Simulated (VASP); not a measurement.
**What a change does: geometry relaxation on Si**

System: Si (Fd-3m, 2 atoms in the cell).
Method of run 1: Kohn-Sham DFT of a periodic cell, RPBE, VASP PAW PBE potentials, recommended, no spin polarisation (VASP 6.6.1).

The structure derives from a Materials Project entry. 

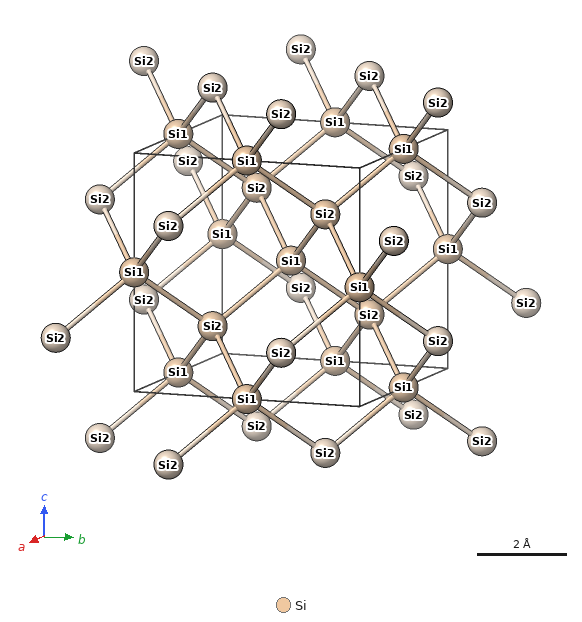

Figure 1. The structure as given in the input (ball-and-stick view of the cell 4 times as large as that of the calculation, set on its symmetry axes, seen slightly off an axis; neighbours outside the cell are drawn fainter; atoms are numbered from 1 in the order of the input). Near neighbours in the crystal (not all of them lie inside the picture): Si has 4 Si at 2.36 Å.

## INCAR, run 1
```
PREC = Accurate
ENCUT = 600
EDIFF = 1E-6
ISMEAR = -1
SIGMA = 0.05
LREAL = False
LASPH = True
NELM = 60
ALGO = Fast
ISIF = 3
LWAVE = False
LCHARG = False
GGA = RP
IBRION = 2
NSW = 60
EDIFFG = -0.01
```

## KPOINTS, run 1
```
Automatic mesh
0
Gamma
  8 8 8
```

## POSCAR, run 1
```
Si
1.0
    0.0000000000      2.7218511865      2.7218511865
    2.7218511865      0.0000000000      2.7218511865
    2.7218511865      2.7218511865      0.0000000000
Si
2
Direct
    0.5000000000      0.5000000000      0.5000000000
    0.7500000000      0.7500000000      0.7500000000
```

Command:
```bash
cat potpaw_PBE.64/Si/POTCAR > POTCAR
mpirun -np 1 vasp_std > vasp.out
```

Hardware: 1 thread of Intel Xeon (Sapphire Rapids), 288 GiB of memory available, shared host.

## OSZICAR and lines of OUTCAR (run 1)
```
N       E                     dE             d eps       ncg     rms          rms(c)
DAV:   1     0.118811466293E+02    0.11881E+02   -0.37120E+03   464   0.911E+02
DAV:   2    -0.101716497432E+02   -0.22053E+02   -0.21425E+02   744   0.912E+01
DAV:   3    -0.104475677708E+02   -0.27592E+00   -0.27592E+00   584   0.132E+01
DAV:   4    -0.104488301738E+02   -0.12624E-02   -0.12624E-02   768   0.988E-01
DAV:   5    -0.104488312446E+02   -0.10708E-05   -0.10713E-05   592   0.238E-02    0.573E+00
RMM:   6    -0.103516080114E+02    0.97223E-01   -0.38716E-02   464   0.129E+00    0.349E+00
RMM:   7    -0.103091792608E+02    0.42429E-01   -0.97555E-02   472   0.227E+00    0.153E-01
[...]
   2 F= -.10318330E+02 E0= -.10318326E+02  d E =-.591527E-02
       N       E                     dE             d eps       ncg     rms          rms(c)
DAV:   1    -0.103241195160E+02   -0.57899E-02   -0.78654E-02   584   0.161E+00    0.275E-01
RMM:   2    -0.103229174513E+02    0.12021E-02   -0.63715E-04   464   0.213E-01    0.161E-01
RMM:   3    -0.103222756774E+02    0.64177E-03   -0.85404E-04   464   0.197E-01    0.374E-02
RMM:   4    -0.103222864960E+02   -0.10819E-04   -0.79952E-05   464   0.822E-02    0.473E-02
RMM:   5    -0.103222865779E+02   -0.81870E-07   -0.11584E-05   465   0.333E-02    0.610E-02
RMM:   6    -0.103222968860E+02   -0.10308E-04   -0.17196E-05   464   0.342E-02    0.316E-02
RMM:   7    -0.103222963786E+02    0.50741E-06   -0.34557E-06   415   0.162E-02
   3 F= -.10322296E+02 E0= -.10322291E+02  d E =-.988160E-02
[... from OUTCAR:]
  free energy    TOTEN  =       -10.32229638 eV
  energy without entropy =      -10.32228641  energy(sigma->0) =      -10.32229139
 E-fermi :   5.8792     XC(G=0):  -9.1689     alpha+bet :-11.5480
  free  energy   TOTEN  =       -10.3222963786 eV
  energy  without entropy=      -10.3222864052  energy(sigma->0) =      -10.32229139
```

The input of run 2 differs as follows (lines with − go, lines with + come):
```diff
-ALGO = Fast
+ALGO = Normal
-GGA = RP
+GGA = PS
```

Predict how the results change.

The total energies belong to different methods, so their difference says nothing on which is more stable or more accurate. The gap on the mesh goes from 0.73 to 0.51 eV. The volume per atom goes from 20.77 to 20.08 Å³. The functional changes from RPBE to PBEsol. The SCF takes 19 iterations over all geometry steps against 30.

## OSZICAR and lines of OUTCAR (run 2)
```
N       E                     dE             d eps       ncg     rms          rms(c)
DAV:   1     0.106458350589E+02    0.10646E+02   -0.37063E+03   464   0.911E+02
DAV:   2    -0.114249499894E+02   -0.22071E+02   -0.21481E+02   744   0.912E+01
DAV:   3    -0.117076058790E+02   -0.28266E+00   -0.28266E+00   584   0.133E+01
DAV:   4    -0.117088205918E+02   -0.12147E-02   -0.12147E-02   768   0.977E-01
DAV:   5    -0.117088215678E+02   -0.97597E-06   -0.97652E-06   576   0.229E-02    0.492E+00
DAV:   6    -0.115575174511E+02    0.15130E+00   -0.95313E-02   592   0.157E+00    0.295E+00
DAV:   7    -0.114883621874E+02    0.69155E-01   -0.16739E-01   560   0.217E+00    0.184E-01
DAV:   8    -0.114888220374E+02   -0.45985E-03   -0.42526E-03   512   0.499E-01    0.703E-02
DAV:   9    -0.114888777362E+02   -0.55699E-04   -0.88101E-05   720   0.794E-02    0.517E-02
DAV:  10    -0.114888881931E+02   -0.10457E-04   -0.10778E-05   536   0.245E-02    0.105E-02
DAV:  11    -0.114888878839E+02    0.30921E-06   -0.22393E-07   512   0.335E-03
   1 F= -.11488888E+02 E0= -.11488854E+02  d E =-.114889E+02
       N       E                     dE             d eps       ncg     rms          rms(c)
DAV:   1    -0.114893189031E+02   -0.43071E-03   -0.11535E-02   544   0.618E-01    0.101E-01
DAV:   2    -0.114891075193E+02    0.21138E-03   -0.19428E-04   576   0.943E-02    0.601E-02
DAV:   3    -0.114890075610E+02    0.99958E-04   -0.23718E-04   552   0.780E-02    0.188E-02
DAV:   4    -0.114890078558E+02   -0.29482E-06   -0.21967E-06   576   0.135E-02
   2 F= -.11489008E+02 E0= -.11488970E+02  d E =-.119972E-03
       N       E                     dE             d eps       ncg     rms          rms(c)
DAV:   1    -0.114891594262E+02   -0.15187E-03   -0.18079E-03   544   0.245E-01    0.383E-02
DAV:   2    -0.114891251483E+02    0.34278E-04   -0.30453E-05   576   0.375E-02    0.229E-02
DAV:   3    -0.114891073248E+02    0.17823E-04   -0.37359E-05   552   0.309E-02    0.753E-03
DAV:   4    -0.114891071883E+02    0.13654E-06   -0.31052E-07   280   0.532E-03
   3 F= -.11489107E+02 E0= -.11489071E+02  d E =-.219304E-03
[... from OUTCAR:]
  free energy    TOTEN  =       -11.48910719 eV
  energy without entropy =      -11.48903493  energy(sigma->0) =      -11.48907106
 E-fermi :   5.9954     XC(G=0):  -9.5420     alpha+bet :-11.9460
  free  energy   TOTEN  =       -11.4891071883 eV
  energy  without entropy=      -11.4890349281  energy(sigma->0) =      -11.48907106
```

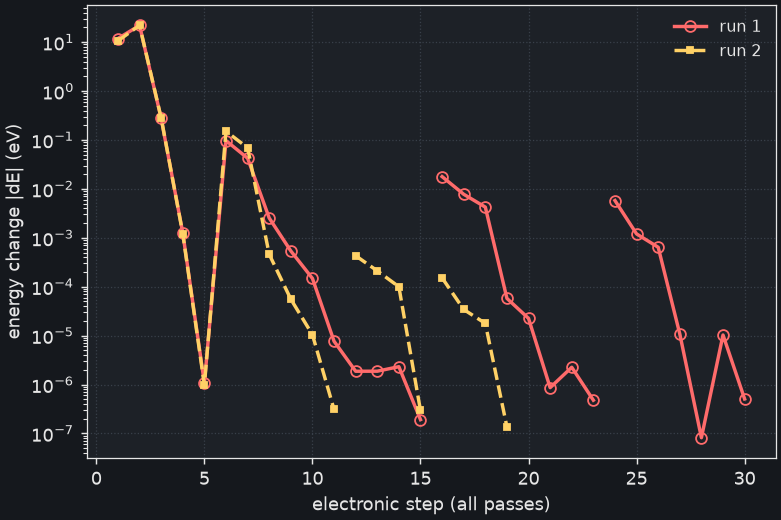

Figure 2. Convergence of the two runs: energy change |dE| against the electronic step. A break in a curve parts two SCF passes. Run 1 takes 30 steps in all, and run 2 takes 19.

## The two runs side by side

| quantity | run 1 | run 2 |
| --- | --- | --- |
| outcome | converged | converged |
| free energy per atom (eV) | −5.1611 | −5.7446 |
| gap on the mesh (eV) | 0.73 | 0.51 |
| pressure (GPa) | 0.02 | 0.01 |
| volume per atom (Å³) | 20.77 | 20.08 |
| largest force (eV/Å) | 0.000 | 0.000 |
| SCF iterations | 30 | 19 |
| irreducible k-points | 29 | 29 |

Wall-clock times with 2 atoms in the input: PBEsol cell relaxation, 14 s; RPBE cell relaxation, 19 s. They ran on one MPI rank of Intel Xeon Platinum 8488C (Sapphire Rapids). The times give a sense of scale, and aren't a controlled comparison. The machines were shared with other jobs.
